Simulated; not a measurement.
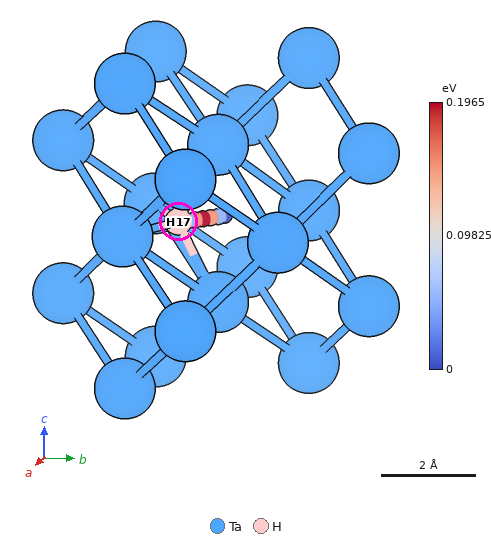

A nudged-elastic-band calculation for a defect cell of composition Ta16H (17 atoms in the cell). Images are numbered from 0 (start) to 6 (end). The start is drawn whole; smaller spheres mark the moving atoms (H) in the later images, joined by lines and coloured by the energy of the image relative to the start. A ball-and-stick model of the atoms within 4.2 Å of the middle of the path, seen slightly off an axis. The moving atom is ringed, with any periodic copies. Bonds to atoms that aren't drawn are left out.

The calculation used DFT PBE, scalar-relativistic, plane waves, PAW. Settings: plane-wave cutoff 420 eV; k-point mesh 4 × 4 × 4; Gaussian smearing 0.1 eV; 5 movable images; climbing image.

Describe the path and its energy.

Answer. The H atom travels furthest, 1.18 Å from end to end, along [−1 1 0], on a straight line. At the highest image its nearest neighbour (Ta) is 1.84 Å away, against 1.92 Å at the start, and the surrounding atoms stand up to 0.04 Å off the mean of their end positions. The barrier is about 0.196 eV in both directions, with image 3 at the top; the ends have the same energy. The band converged in 4 iterations, with a climbing image at the top.

Limits of the set-up: the periodic images lie only 6.6 Å apart, so the values are limited by the cell's size.

Cost: 22 min on 4 threads of Arm Neoverse V1, with other jobs on the host, peak memory 4.5 GiB.
